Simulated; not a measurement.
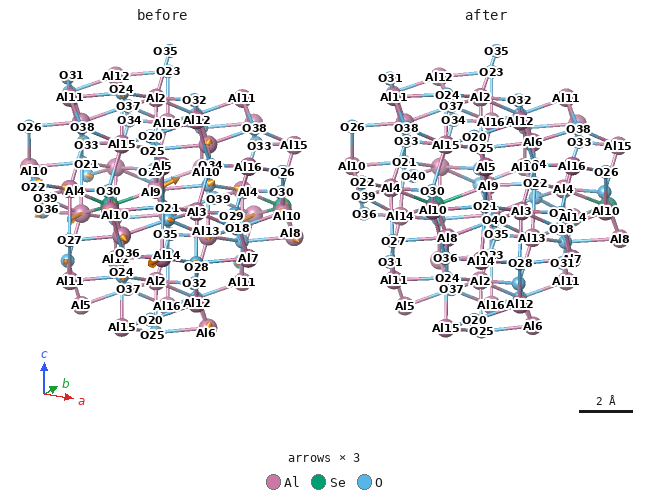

The structure of a defect cell of composition Al$_{16}$SeO$_{23}$ before (left) and after (right) a relaxation, at one scale. The orange arrows give the displacements, magnified 3 times.

The picture is a ball-and-stick view of the atoms within 5.8 Å of the atom that moves most (axes of the conventional cell (2 times the calculation's cell) (origin shifted)), seen slightly off an axis. Lengths and directions refer to the drawn axes.

These are results of an electronic-structure code, DFT PBE, scalar-relativistic, plane waves, PAW, not measurements. Set-up: plane-wave cutoff 420 eV; k-point mesh 2 × 2 × 2; occupations gaussian; smearing width 0.02 eV; mesh shifted by (0.5, 0.5, 0.5); no spin polarisation; atoms relaxed in a fixed cell; force threshold 0.03 eV/Å; at most 40 steps.

> Summarise the run.

Over 5 geometry steps the energy falls by 5.438 eV per cell of the calculation. The largest force component goes from 9.8 to 0.011 eV/Å. The largest moves, 0.35 Å, are those of Al atoms. By element the largest moves are Al 0.35 Å, Se 0.16 Å, O 0.13 Å. The cell doesn't change. Some distances before and after: Al–Se 1.874 → 2.144 Å, Al–Se 1.991 → 2.234 Å, Al–O 1.991 → 1.765 Å, Al–O 1.991 → 2.111 Å. Among the angles between lasting bonds that change: O–Al–O 90.8° → 102.9°, Se–Al–O 101.2° → 90.3°, Al–O–Al 93.6° → 103.2°.

Limits of the set-up: the periodic images lie only 7.1 Å apart, so the values are limited by the cell's size.

Time and hardware: the PBE relaxation behind this (40 atoms in its input) took 23 s of wall time on 8 threads of Arm Neoverse V2, with a peak memory of 1 GiB. The command was `dft run input.yaml --threads 8 --pin off --max-ram 16384MiB --backend cpu --events-out ev --progress --plain --runs-dir out`. The host was shared, and the program was a development build.
